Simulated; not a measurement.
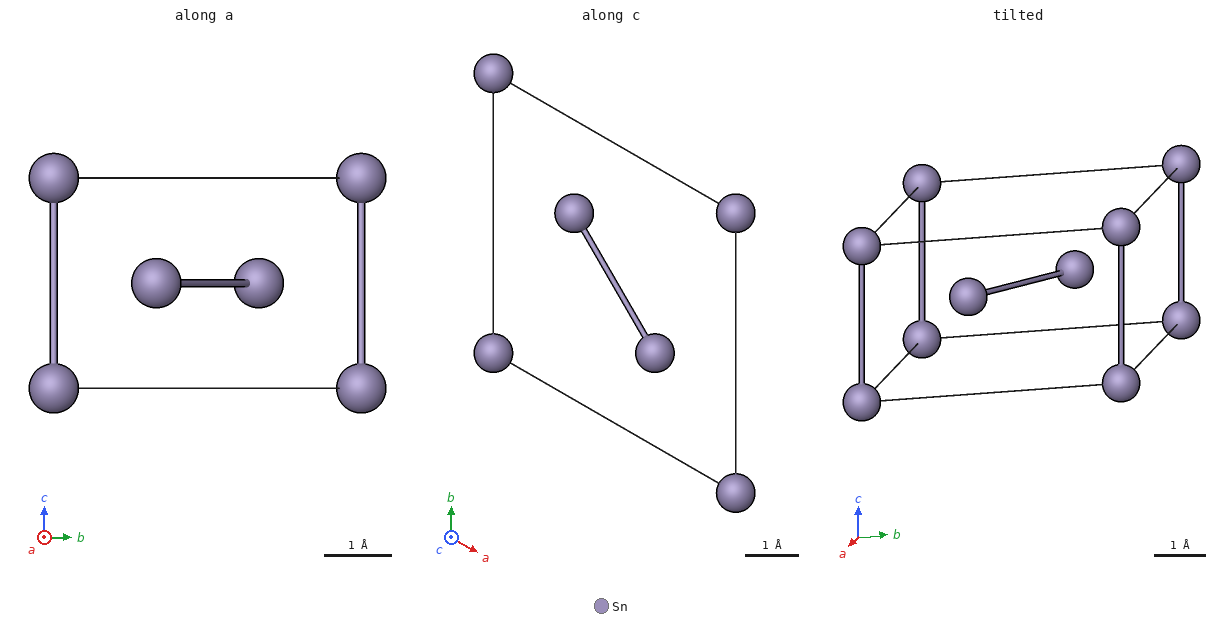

Ball-and-stick representation of a periodic structure, projected along the a axis, along the c axis and slightly off an axis. The conventional unit cell is drawn as a box.

Bond cut-offs: Sn–Sn up to 3.39 Å (cut-off distances).

How many atoms does the cell contain?

Answer. 3 (tin), counting shared atoms by their share.

Lattice type?

Answer. Primitive hexagonal.

State the space group and its number.

Answer. P6/mmm (No. 191), with Sn on 2d and Sn on 1a.

Structure type?

Answer. Ω phase (AlB₂-like).

Provenance: a structure listed in the Materials Project, with elements exchanged, so it need not be a known form of the compound. The geometry comes from a coarse first relaxation with DFT PBEsol, scalar-relativistic, plane waves, PAW.

Run time: the PBEsol cell relaxation behind this (3 atoms in its input) took 31 s of wall time on one thread of Intel Xeon Platinum 8375C (Ice Lake), with a peak memory of 0.43 GiB. The host was shared with other jobs. The program was a development build.
